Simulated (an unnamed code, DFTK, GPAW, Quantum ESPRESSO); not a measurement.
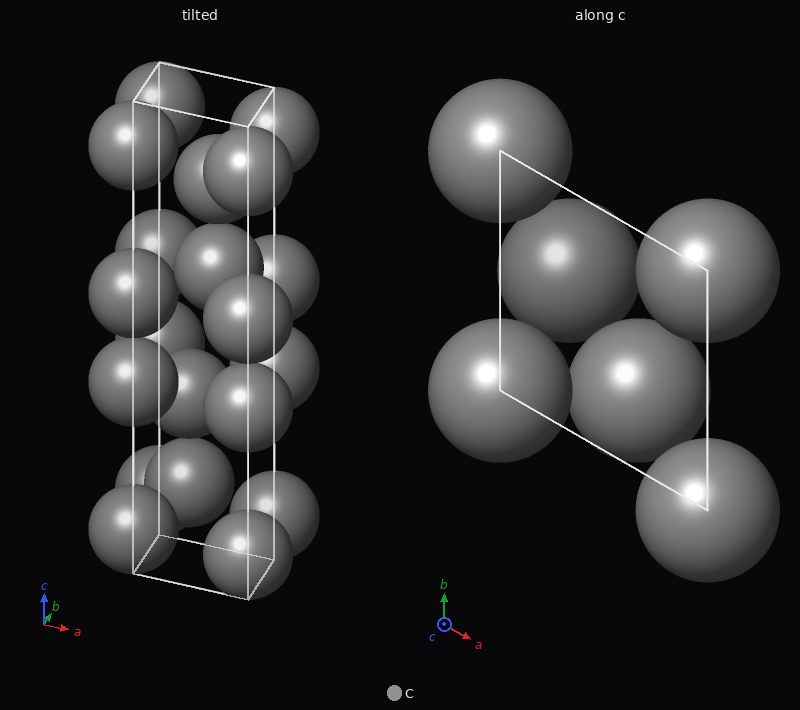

C, space group P6₃/mmc (No. 194), a = 2.522 Å, b = 2.522 Å, c = 8.237 Å, α = 90.00°, β = 90.00°, γ = 120.00°. We look at a space-filling model of the crystal slightly off an axis and along the c axis. Lines trace the edges of the conventional unit cell. The cell is an entry, possibly a prediction, of the Crystallography Open Database.

One fixed geometry in four programs or potential sets. Alike in all runs: functional PBE; k mesh 12 × 12 × 4 on the run's cell of 8 atoms; occupations fermi-dirac, width 0.05 eV; no spin polarisation; no spin-orbit coupling.

| program | gap (eV) | pressure (GPa) |
| --- | --- | --- |
| DFTK (PseudoDojo 0.4.1 standard) | ? | ? |
| unnamed-code LAPW (all-electron) | 4.42 | 2.2 |
| GPAW (PAW data 1.2.1) | 4.41 | 1.9 |
| Quantum ESPRESSO (SSSP 1.3 efficiency) | 4.43 | 2.4 |

### Estimate the row of DFTK (PseudoDojo 0.4.1 standard).

A gap of 4.47 eV and a pressure of 2.4 GPa. The other rows span 4.41 to 4.43 eV and 1.9 to 2.4 GPa.

Gaps are the least found among the computed k-points, which can miss the band edges. Plane-wave pressures hold the error of each finite cutoff.

The unnamed code was a development build. Quantum ESPRESSO was version 7.5.
